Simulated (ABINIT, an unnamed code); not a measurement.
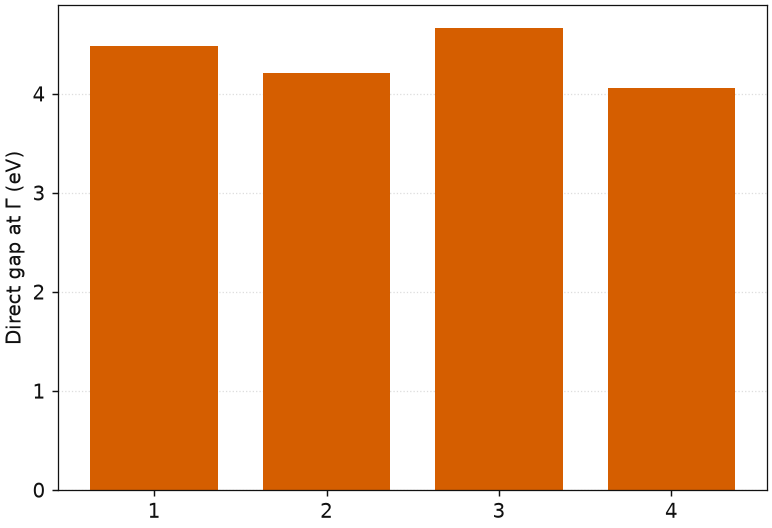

Direct gap at Γ, by several methods on one cell of GeS, space group Cmcm (No. 63), 4 atoms in the primitive cell; a = 5.86 Å, b = 5.86 Å, c = 3.86 Å, α = 90.00°, β = 90.00°, γ = 141.44°. All runs are without spin-orbit coupling and carry no moments. The smallest gap is indirect or lies off these points.

> Which column is which method? They are TB-mBJ, r2SCAN, PBE and PBEsol.

1 is TB-mBJ; 2 is PBE; 3 is r2SCAN; 4 is PBEsol.

```csv
method,program,Γ (eV)
PBEsol,unnamed-code LAPW,4.06
PBE,unnamed-code LAPW,4.21
TB-mBJ,ABINIT,4.48
r2SCAN,unnamed-code LAPW,4.66
```

Settings. PBEsol: all-electron LAPW, 7×7×7 k mesh, Fermi-Dirac smearing of 0.05 eV (unnamed code). PBE: all-electron LAPW, 7×7×7 k mesh, Fermi-Dirac smearing of 0.05 eV (unnamed code). TB-mBJ: JTH PAW LDA v2.0, 5×5×5 k mesh, 707 eV cutoff, Fermi-Dirac smearing of 0.05 eV (ABINIT 10.8.3 (patched build)). r2SCAN: all-electron LAPW, 7×7×7 k mesh, Fermi-Dirac smearing of 0.05 eV (unnamed code).

These are four of the 6 methods that were run on this cell. The runs come from different programs and meshes, which adds differences of its own. Spin-orbit coupling is left out, which matters for Ge. The usual form of GeS is layered orthorhombic. LDA, GGA and most meta-GGA functionals understate gaps. TB-mBJ: the constant c of TB-mBJ comes from the pseudo density here, which moves gaps by up to 0.3 eV between sets of potentials. TB-mBJ: the PAW data sets were made with another functional. Over all k points computed the smallest gap is 0.72 eV in PBEsol (mesh alone), 0.67 eV in PBE, 0.75 eV in TB-mBJ and 0.84 eV in r2SCAN, and a mesh with an odd division can miss a smaller one.

Wall time of the runs with 4 atoms in the input: PBEsol single point in the unnamed code, 22 s on 2 threads; PBE band structure in the unnamed code, 65 s on 2 threads; r2SCAN band structure in the unnamed code, 69 s on 2 threads. They ran on various AMD EPYC and Intel Xeon processors. Each time covers all that its run computed. The hosts were shared with other jobs. The unnamed code was a development build.
